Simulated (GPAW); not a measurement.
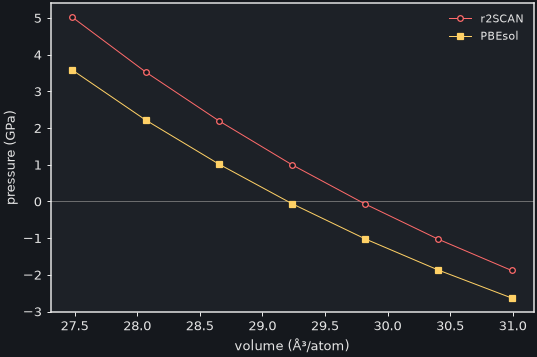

The plot gives the computed pressure against volume, with one curve for each functional, for InSe (space group R3m).

How it was computed, with GPAW 26.7.0: PAW DFT in plane waves, on a grid or in atomic orbitals, no spin polarisation; energies at scaled volumes of the given cell, shape and fractions fixed, counted from the fit's minimum, third-order Birch-Murnaghan fit. All runs: no spin polarisation.

- occupations: Fermi–Dirac
- smearing width: 0.05 eV
- wave cutoff: 600 eV

Settings that differ: r2SCAN: k mesh 5×5×5, potentials GPAW-PAW-data-sets-(gpaw-data-1.2.1); PBEsol: k mesh 8×8×8, potentials PAW-data-sets-made-by gpaw-setup-for-the-functional.

Tabulate the plotted points.

r2SCAN:
| volume (Å³/atom) | pressure (GPa) |
| --- | --- |
| 27.48 | 5.02 |
| 28.07 | 3.53 |
| 28.65 | 2.20 |
| 29.24 | 1.00 |
| 29.82 | −0.07 |
| 30.41 | −1.03 |
| 30.99 | −1.88 |

PBEsol:
| volume (Å³/atom) | pressure (GPa) |
| --- | --- |
| 27.48 | 3.58 |
| 28.07 | 2.22 |
| 28.65 | 1.02 |
| 29.24 | −0.06 |
| 29.82 | −1.02 |
| 30.41 | −1.87 |
| 30.99 | −2.63 |

Limits of the calculation: the fit and the printed pressures may not fully agree, or the minimum may lie near the end of the range (r2SCAN); the atomic fractions, and in a volume scan the shape, are frozen while scaling, which makes layered, chain and framework solids too stiff.

Wall times with 4 atoms in the input: r2SCAN equation of state, 14 min on 4 MPI ranks of Intel Xeon 6975P-C (Granite Rapids); PBEsol equation of state, 19 min on 4 MPI ranks of Arm Neoverse V1. The times give a sense of scale, and aren't a controlled comparison. The hosts were shared with other jobs, which can slow a run.
